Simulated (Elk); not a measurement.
# A series of single points on TlBr

System: TlBr (Pm-3m, 2 atoms in the cell).
Method: Kohn-Sham DFT of a periodic cell, LDA, APW+lo converged, no spin polarisation (Elk 11.2.3 (patched build)).

The 7 runs differ only in the geometry, by an even scaling of the cell at fixed fractional positions. The structure derives from an entry of the Crystallography Open Database.

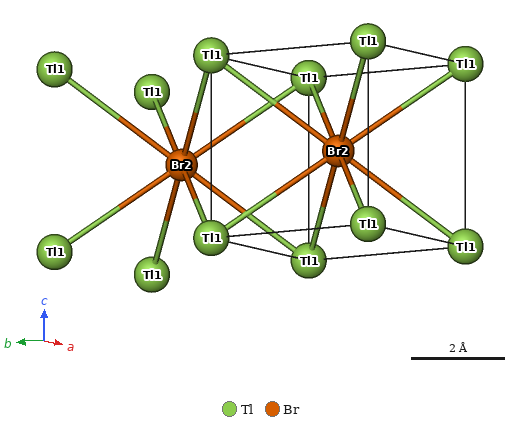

Figure 1. The structure of run 4 (ball-and-stick view of the cell of the calculation, repeated 1 × 2 × 1, seen at an oblique angle; atoms are numbered from 1 in the order of the input). An atom can appear more than once, as a periodic image.

### Input (elk.in) of run 4
```
tasks
  0

xctype
  3

rgkmax
  10.0

gmaxvr
  20.0

lmaxapw
  10

lmaxo
  8

nrmtscf
  1.5

nxlo
  2

lorbcnd
  .true.

nempty
  8

epspot
  1e-06

epsengy
  1e-05

maxscl
  120

stype
  3

swidth
  0.001837466

tforce
  .true.

sppath
  './'

avec
  7.52110997601 0.00000000000 0.00000000000
  0.00000000000 7.52110997601 0.00000000000
  0.00000000000 0.00000000000 7.52110997601

atoms
  2
  'Tl.in'
  1
  0.0000000000 0.0000000000 0.0000000000   0.000 0.000 0.000
  'Br.in'
  1
  0.5000000000 0.5000000000 0.5000000000   0.000 0.000 0.000

ngridk
  7 7 7
```

### Species file Tl.in of run 4
```
 'Tl'                                       : spsymb
 'thallium'                                 : spname
  -81.0000                                  : spzn
   372567.9643                              : spmass
  0.222222E-06    2.8000    52.0168    700    : rminsp, rmt, rmaxsp, nrmt
  23                                        : nstsp
   1   0   1   2.00000  T                   : nsp, lsp, ksp, occsp, spcore
   2   0   1   2.00000  T
   2   1   1   2.00000  T
   2   1   2   4.00000  T
   3   0   1   2.00000  T
   3   1   1   2.00000  T
   3   1   2   4.00000  T
   3   2   2   4.00000  T
   3   2   3   6.00000  T
   4   0   1   2.00000  T
   4   1   1   2.00000  T
   4   1   2   4.00000  T
   4   2   2   4.00000  T
   4   2   3   6.00000  T
   4   3   3   6.00000  T
   4   3   4   8.00000  T
   5   0   1   2.00000  T
   5   1   1   2.00000  F
   5   1   2   4.00000  F
   5   2   2   4.00000  F
   5   2   3   6.00000  F
   6   0   1   2.00000  F
   6   1   1   1.00000  F
   1                                        : apword
    0.1500   0  F                           : apwe0, apwdm, apwve
   0                                        : nlx
   5                                        : nlorb
   0   2                                    : lorbl, lorbord
    0.1500   0  F                           : lorbe0, lorbdm, lorbve
    0.1500   1  F
   1   2                                    : lorbl, lorbord
    0.1500   0  F                           : lorbe0, lorbdm, lorbve
    0.1500   1  F
   2   2                                    : lorbl, lorbord
    0.1500   0  F                           : lorbe0, lorbdm, lorbve
    0.1500   1  F
   1   2                                    : lorbl, lorbord
    0.1500   0  F                           : lorbe0, lorbdm, lorbve
   -2.5798   0  T
   2   2                                    : lorbl, lorbord
    0.1500   0  F                           : lorbe0, lorbdm, lorbve
   -0.5217   0  T
```

### Species file Br.in of run 4
```
 'Br'                                       : spsymb
 'bromine'                                  : spname
  -35.0000                                  : spzn
   145656.0816                              : spmass
  0.338062E-06    2.4000    34.9262    500    : rminsp, rmt, rmaxsp, nrmt
  12                                        : nstsp
   1   0   1   2.00000  T                   : nsp, lsp, ksp, occsp, spcore
   2   0   1   2.00000  T
   2   1   1   2.00000  T
   2   1   2   4.00000  T
   3   0   1   2.00000  T
   3   1   1   2.00000  T
   3   1   2   4.00000  T
   3   2   2   4.00000  F
   3   2   3   6.00000  F
   4   0   1   2.00000  F
   4   1   1   2.00000  F
   4   1   2   3.00000  F
   1                                        : apword
    0.1500   0  F                           : apwe0, apwdm, apwve
   0                                        : nlx
   5                                        : nlorb
   0   2                                    : lorbl, lorbord
    0.1500   0  F                           : lorbe0, lorbdm, lorbve
    0.1500   1  F
   1   2                                    : lorbl, lorbord
    0.1500   0  F                           : lorbe0, lorbdm, lorbve
    0.1500   1  F
   2   2                                    : lorbl, lorbord
    0.1500   0  F                           : lorbe0, lorbdm, lorbve
    0.1500   1  F
   2   2                                    : lorbl, lorbord
    0.1500   0  F                           : lorbe0, lorbdm, lorbve
   -2.4430   0  T
   0   2                                    : lorbl, lorbord
    0.1500   0  F                           : lorbe0, lorbdm, lorbve
   -0.7453   0  T
```

Command:
```bash
OMP_NUM_THREADS=2 elk
```

Run 2 has the same physical settings and fractional positions; its lattice vectors (Å) are:
```
   3.926210    0.000000    0.000000
   0.000000    3.926210    0.000000
   0.000000    0.000000    3.926210
```

### Results, with one run withheld

| run | volume per atom (Å³) | free energy per atom, from the lowest run given (meV) | gap on the mesh (eV) |
| --- | --- | --- | --- |
| 1 | 29.631 | 0.00 | 2.06 |
| 2 | 30.262 | ? | ? |
| 3 | 30.892 | 14.80 | 2.11 |
| 4 | 31.522 | 24.80 | 2.14 |
| 5 | 32.153 | 36.26 | 2.16 |
| 6 | 32.783 | 48.97 | 2.18 |
| 7 | 33.414 | 62.76 | 2.20 |

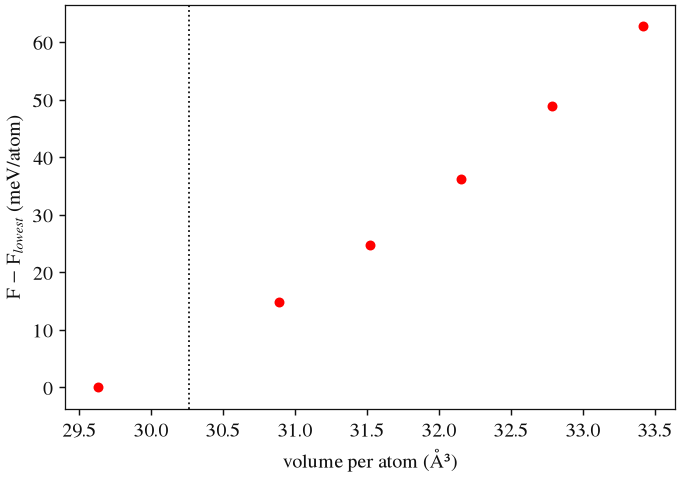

Figure 2. Free energy per atom of the runs given; the dotted line marks run 2.

What should run 2 give?

A cubic polynomial in V^(−2/3) (the Birch–Murnaghan form), fitted to the 6 runs given, misses them by at most 0.01 meV per atom. With x = V^(−2/3) − 0.09986 Å⁻², it reads F = 27.709 − 8412.2 x + 5.0079e+05 x² + 2.9934e+06 x³ (meV per atom). At run 2 it gives 6.45 meV per atom, and the run itself gives 6.45. The fit has no minimum inside this range. The gap on the mesh goes, without turning, from 2.06 eV in run 1 to 2.20 eV in run 7; run 2 has 2.09 eV. These are gaps of this functional on this mesh, which can miss the band edges; they aren't the measured gap.

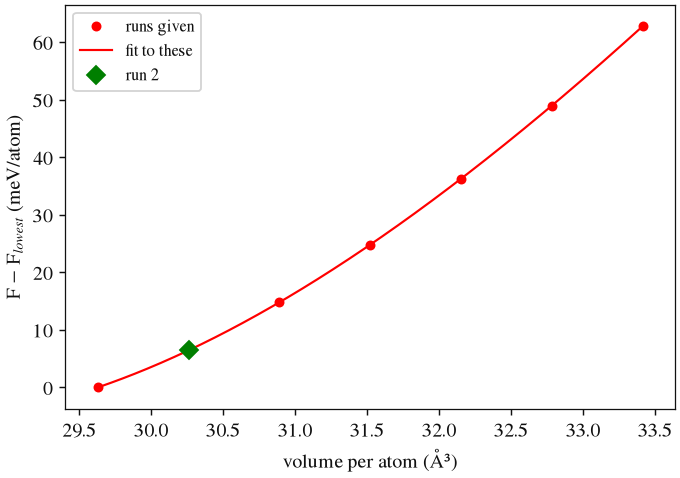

Figure 3. The fit and the withheld run.

### End of the output (run 2)
```
[...]



Charges :
 core                        :    80.00000000
 valence                     :    36.00000000
 interstitial                :    3.140294843
 muffin-tins (core leakage)
  species : 1 (Tl)
   atom 1                    :    79.41339363     (  0.3514390686E-04)
  species : 2 (Br)
   atom 1                    :    33.44631153     (  0.2237050687E-04)
 total in muffin-tins        :    112.8597052
 total calculated charge     :    115.9999715
 total charge                :    116.0000000
 error                       :   0.2854636487E-04

┌──────────────────────────────┐
│ Self-consistent loop stopped │
└──────────────────────────────┘

Wrote STATE.OUT

Forces :
 species :    1 (Tl)
  atom :    1
   Hellmann-Feynman          :    -0.00000000    0.00000000    0.00000000
   IBS                       :     0.00000000   -0.00000000    0.00000000
   total force               :     0.00000000   -0.00000000    0.00000000
   total magnitude           :     0.00000000
 species :    2 (Br)
  atom :    1
   Hellmann-Feynman          :    -0.00000000    0.00000000    0.00000000
   IBS                       :     0.00000000   -0.00000000    0.00000000
   total force               :    -0.00000000    0.00000000    0.00000000
   total magnitude           :     0.00000000
```

Notes: Spin–orbit coupling is left out, which matters for Tl.

Cost: 7 timed runs behind this (LDA equation of state; inputs of 2 atoms) took 33 to 39 s of wall time each (median 36 s), on 2 threads of Arm Neoverse V1. The hosts were shared, so the times are rough.
